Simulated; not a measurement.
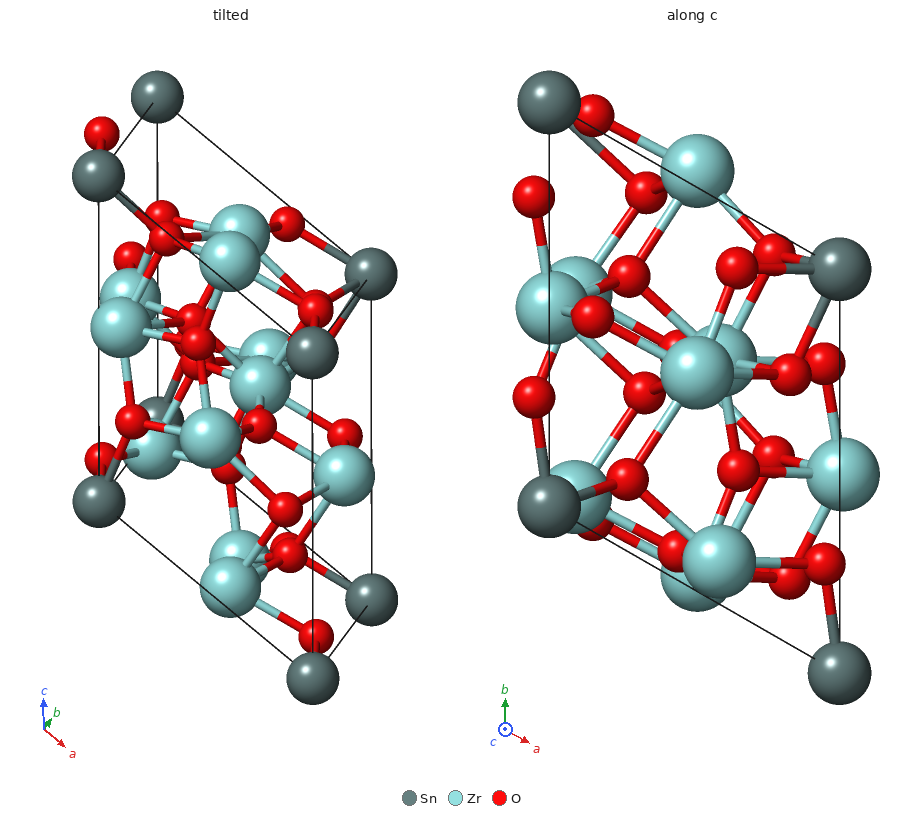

This ball-and-stick model is shown slightly off an axis and along the c axis. One simulation cell is framed, with atoms on its boundary repeated. Cell: a = 6.817 Å, b = 7.376 Å, c = 7.376 Å, α = 90.58°, β = 116.25°, γ = 116.25°.

Describe the crystal.

- It has the composition Zr7SnO16.
- Apart from translations it has no symmetry (space group P1).
- The cell comprises 1 formula unit: 7 Zr, 1 Sn, 16 O.
- Each Sn has seven O at about 2.1 to 2.4 Å. The coordination shell of Zr holds seven O at about 2.0 to 2.4 Å. Not all metal-metal contacts are counted.
- The bonds build a three-dimensional framework.

Source of the structure: a structure listed in the Materials Project, repeated into a supercell with a point defect put in. The atoms were relaxed in a fixed cell with DFT PBE, scalar-relativistic, plane waves, PAW.

Time and hardware: the PBE relaxation behind this (24 atoms in its input) needed 19 s of wall time on 8 threads of Arm Neoverse V2, with a peak memory of 0.9 GiB. The host was shared, and the program was a development build.
